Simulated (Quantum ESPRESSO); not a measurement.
## Energy of YbSe along an even scaling of the cell

System: YbSe (2 atoms in the cell).
Method: Kohn-Sham DFT of a periodic cell, PBE, SSSP 1.3 efficiency PBE, spin-polarised (Quantum ESPRESSO 7.5).

The 7 runs differ only in the geometry, by an even scaling of the cell at fixed fractional positions. The structure derives from an entry of the Crystallography Open Database.

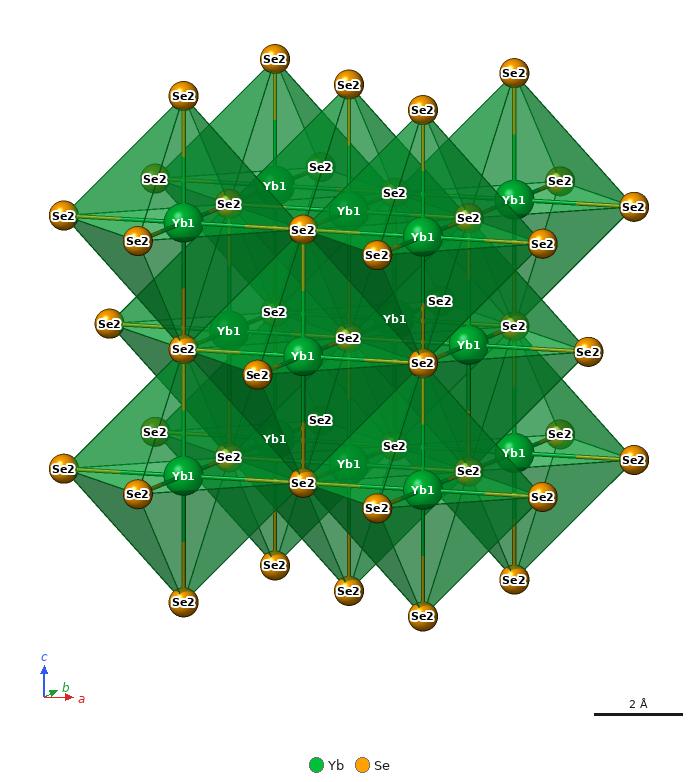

Figure 1. The structure of run 4 (polyhedral view of the cell 4 times as large as that of the calculation, set on its symmetry axes, seen slightly off an axis; polyhedra are completed across the faces of the cell; atoms are numbered from 1 in the order of the input).

## Input file of run 4
```
&CONTROL
  calculation = 'scf'
  prefix = 'pwscf'
  outdir = './tmp'
  pseudo_dir = './pseudo'
  tprnfor = .true.
  tstress = .true.
  disk_io = 'low'
/
&SYSTEM
  ibrav = 0
  nat = 2
  ntyp = 2
  ecutwfc = 55
  ecutrho = 440
  nbnd = 25
  occupations = 'smearing'
  smearing = 'fd'
  degauss = 0.00367493
  nspin = 2
  starting_magnetization(1) = 0.0417
  starting_magnetization(2) = 0
/
&ELECTRONS
  conv_thr = 4d-10
  electron_maxstep = 120
  mixing_beta = 0.3
/
ATOMIC_SPECIES
Yb   173.0540 Yb.paw.z_24.atompaw.wentzcovitch.v1.2.upf
Se    78.9710 Se_pbe_v1.uspp.F.UPF
CELL_PARAMETERS angstrom
   0.0000000000    2.9335000000    2.9335000000
   2.9335000000    0.0000000000    2.9335000000
   2.9335000000    2.9335000000    0.0000000000
ATOMIC_POSITIONS crystal
Yb     0.0000000000    0.0000000000    0.0000000000
Se     0.5000000000    0.5000000000    0.5000000000
K_POINTS automatic
8 8 8 0 0 0
```

## File pp_density.in of run 4
```
&INPUTPP
  prefix = 'pwscf'
  outdir = './tmp'
  filplot = 'density.dat'
  plot_num = 0
/
&PLOT
  nfile = 1
  filepp(1) = 'density.dat'
  iflag = 3
  output_format = 6
  fileout = 'density.cube'
/
```

## File pp_potential.in of run 4
```
&INPUTPP
  prefix = 'pwscf'
  outdir = './tmp'
  filplot = 'potential.dat'
  plot_num = 11
/
&PLOT
  nfile = 1
  filepp(1) = 'potential.dat'
  iflag = 3
  output_format = 6
  fileout = 'potential.cube'
/
```

## File pp_spin.in of run 4
```
&INPUTPP
  prefix = 'pwscf'
  outdir = './tmp'
  filplot = 'spin.dat'
  plot_num = 6
/
&PLOT
  nfile = 1
  filepp(1) = 'spin.dat'
  iflag = 3
  output_format = 6
  fileout = 'spin.cube'
/
```

Command:
```bash
OMP_NUM_THREADS=1 mpirun -n 2 pw.x -nk 2 -in pw.in > pw.out
OMP_NUM_THREADS=1 mpirun -n 1 pp.x -in pp_density.in > pp_density.out
OMP_NUM_THREADS=1 mpirun -n 1 pp.x -in pp_potential.in > pp_potential.out
OMP_NUM_THREADS=1 mpirun -n 1 pp.x -in pp_spin.in > pp_spin.out
```

Run 2 has the same physical settings and fractional positions; its lattice vectors (Å) are:
```
   0.000000    2.893853    2.893853
   2.893853    0.000000    2.893853
   2.893853    2.893853    0.000000
```

## Results, with one run withheld

```tsv
run	volume per atom (Å³)	free energy per atom, from the lowest run given (meV)	pressure (GPa)
1	23.729	7.64	2.42
2	24.234	?	?
3	24.739	0.00	−0.03
4	25.244	1.58	−1.17
5	25.749	6.24	−2.03
6	26.254	13.68	−2.78
7	26.759	23.58	−3.52
```

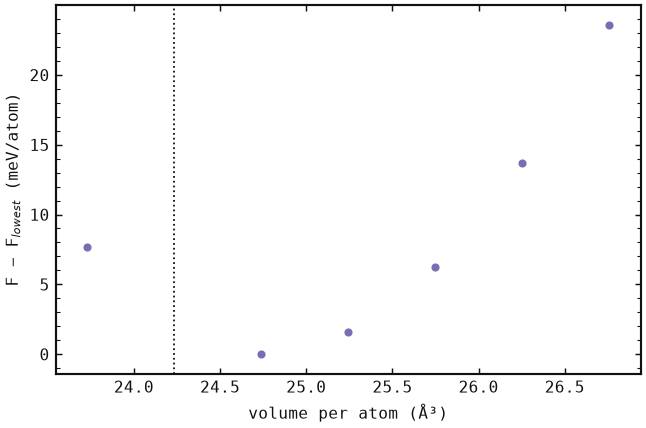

Figure 2. Free energy per atom of the runs given; the dotted line marks run 2.

What should run 2 give?

A cubic polynomial in V^(−2/3) (the Birch–Murnaghan form), fitted to the 6 runs given, misses them by under 0.01 meV per atom. With x = V^(−2/3) − 0.11579 Å⁻², it reads F = 2.5447 − 2604 x + 6.6328e+05 x² + 1.4484e+06 x³ (meV per atom). At run 2 it gives 1.88 meV per atom, and the run itself gives 1.90. The slope of the fit gives a pressure −dF/dV of 1.19 GPa there, and the run prints 1.13 GPa. The two needn't agree exactly: the fit is approximate, and the printed stress carries an error of its own. The fit has its minimum at 24.752 Å³ per atom, where V d²F/dV² gives 53.6 GPa: the bulk modulus at this level, since symmetry fixes the shape and the positions.

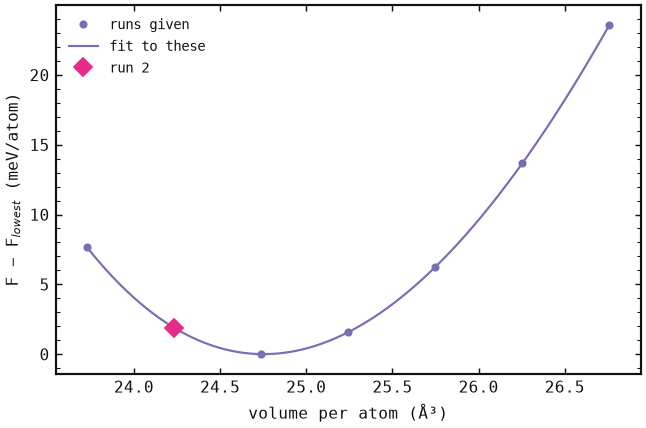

Figure 3. The fit and the withheld run.

## Some lines of the output (run 2)
```
[...]
     total energy              =   -1054.99063302 Ry
     total energy              =   -1054.99075516 Ry
     total energy              =   -1054.99074753 Ry
     total energy              =   -1054.99078218 Ry
     total energy              =   -1054.99078654 Ry
     total energy              =   -1054.99078743 Ry
     total energy              =   -1054.99078784 Ry
     total energy              =   -1054.99078793 Ry
     total energy              =   -1054.99078795 Ry
     the Fermi energy is    12.5774 ev
!    total energy              =   -1054.99078795 Ry
     The total energy is F=E-TS. E is the sum of the following terms:
     Computing stress (Cartesian axis) and pressure
          total   stress  (Ry/bohr**3)                   (kbar)     P=       11.31
```

Run times: 7 timed runs behind this (PBE single point; inputs of 2 atoms) needed 1.9 to 2.3 min of wall time each (median 1.9 min), on 2 MPI ranks of Arm Neoverse V1. The hosts were shared with other jobs.
